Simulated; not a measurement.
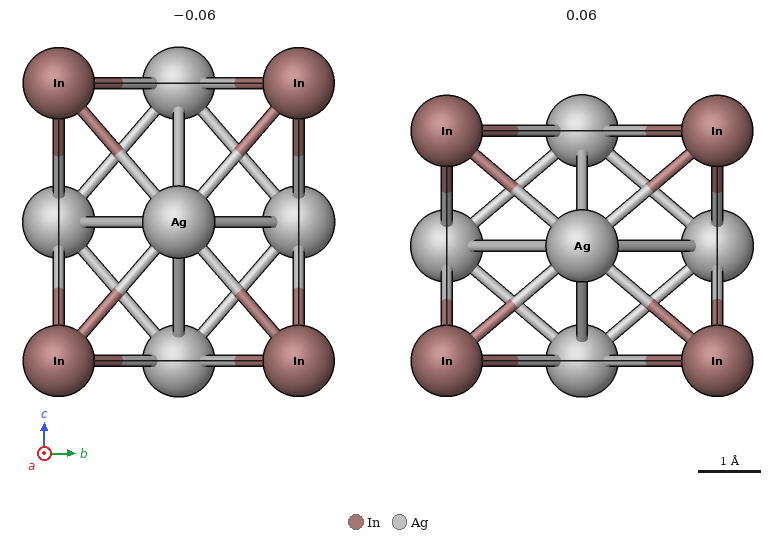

Solid InAg3 (set up in Pm-3m), under biaxial strain in the a–b plane (c relaxed, atoms fixed by symmetry), with energies (extrapolated to zero smearing) counted from the relaxed crystal, which is the row at zero. The picture shows the first and the last member. A ball-and-stick model of the cell of the calculation, seen along the a axis.

Computed with an electronic-structure code: DFT PBEsol, scalar-relativistic, plane waves, PAW. Settings: plane-wave cutoff 420 eV; k-point mesh 12 × 12 × 12; occupations gaussian; smearing width 0.1 eV; no spin polarisation; force threshold 0.008 eV/Å.

```
strain  energy (meV/atom)  a (Å)  c (Å)
 −0.06              47.74  3.890  4.503
 −0.04              16.92  3.973  4.390
 −0.02               3.77  4.055  4.269
   0.0               0.00  4.138  4.138
  0.02               1.73  4.221  4.002
  0.04                  ?      ?      ?
  0.06              11.16  4.386  3.730
```

Q: One row is withheld. What does the calculation give there?

A: A parabola through three neighbouring rows (0.0, 0.02, 0.06) gives, with Lagrange weights, (−0.3333)(0.00) + (1.0000)(1.73) + (0.3333)(11.16) = 5.45 meV/atom. The calculation gives 5.00 meV/atom (a = 4.304 Å, c = 3.866 Å). The estimate is 0.45 meV/atom too high. From the first member to the last: Ag–Ag 2.751 → 3.102 Å, Ag–In 2.751 → 3.102 Å, Ag–In 2.975 → 2.879 Å.

The whole series:

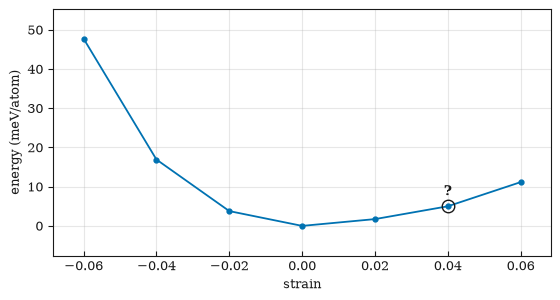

Whether another phase lies lower wasn't checked.

Wall time of the runs with 4 atoms in the input, where recorded: PBEsol single point, 13 s; PBEsol cell relaxation (6 runs), 2.2 to 3.7 min each. They ran on one thread of Arm Neoverse V1. Launch command: `dft run input.yaml --threads 1 --pin off --max-ram 2560MiB --backend cpu --events-out ev --progress --plain --runs-dir out`. Each time covers all that its run computed. The hosts were shared with other jobs. The program was a development build.
